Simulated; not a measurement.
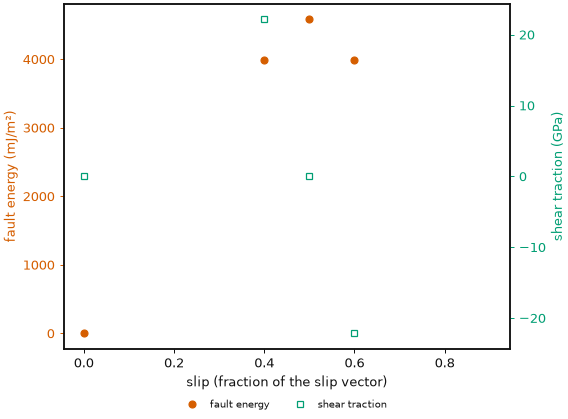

Plotted: fault energy and shear traction against slip for TaSi₂, space group P6_222 (No. 180).

The given structure:
```yaml
crystal:
  lattice:
    - [-4.80571, 0.00000, 0.00000]
    - [-2.40285, -4.16186, 0.00000]
    - [0.00000, 0.00000, 13.19469]
  atoms:
    - { symbol: Ta, position: [0.50000, 0.00000, 0.08335] }
    - { symbol: Ta, position: [0.50000, 0.00000, 0.58335] }
    - { symbol: Ta, position: [0.00000, 0.50000, 0.25002] }
    - { symbol: Ta, position: [0.00000, 0.50000, 0.75002] }
    - { symbol: Ta, position: [0.50000, 0.50000, 0.91668] }
    - { symbol: Ta, position: [0.50000, 0.50000, 0.41668] }
    - { symbol: Si, position: [0.15892, 0.68216, 0.08335] }
    - { symbol: Si, position: [0.15892, 0.68216, 0.58335] }
    - { symbol: Si, position: [0.31784, 0.84108, 0.25002] }
    - { symbol: Si, position: [0.31784, 0.84108, 0.75002] }
    - { symbol: Si, position: [0.15892, 0.15892, 0.91668] }
    - { symbol: Si, position: [0.15892, 0.15892, 0.41668] }
    - { symbol: Si, position: [0.84108, 0.31784, 0.08335] }
    - { symbol: Si, position: [0.84108, 0.31784, 0.58335] }
    - { symbol: Si, position: [0.68216, 0.15892, 0.25002] }
    - { symbol: Si, position: [0.68216, 0.15892, 0.75002] }
    - { symbol: Si, position: [0.84108, 0.84108, 0.91668] }
    - { symbol: Si, position: [0.84108, 0.84108, 0.41668] }
```

Computed with an electronic-structure code: rigid slide of a crystal across a plane by tilting cell vector c, one fault a cell, unrelaxed, by plane-wave density functional theory with PAW datasets, free energies less that of the undisturbed cell; scalar-relativistic. Level: PBE, no spin polarisation.

| setting | value |
| --- | --- |
| wave cutoff | 420 eV |
| k mesh | 9×9×3 |
| occupations | Gaussian |
| smearing width | 0.15 eV |
| k shift | (0, 0, 0) (mesh steps) |
| start | relaxed |
| height of the cut | 0 (fraction of cell vector c) |
| slip vector | (0, 1) (multiples of cell vectors a and b) |

The points at slip 0.6, 0.7, 0.8 and 0.9 follow from computed ones by symmetry.

The points at slip 0.1, 0.2, 0.3, 0.7, 0.8 and 0.9 are left out of the plot. What values does the calculation give there?

```
slip (fraction of the slip vector)  fault energy (mJ/m²)  shear traction (GPa)
                               0.1                 415.1                 17.29
                               0.2                1596.1                 29.82
                               0.3                2829.5                 21.98
                               0.7                2829.5                -21.98
                               0.8                1596.1                -29.82
                               0.9                 415.1                -17.29
```

Limits of the calculation: atoms far too close at some points of the scan.

Cost: 6 of the runs behind this (PBE single point; inputs of 18 atoms) needed 19 to 55 s of wall time each (median 53 s), on 2 threads of AMD EPYC 7R32 (Zen 2). Launch command: `dft run input.yaml --threads 2 --pin off --max-ram 5120MiB --backend cpu --events-out ev --progress --plain --runs-dir out`. The hosts were shared with other jobs. The program was a development build.
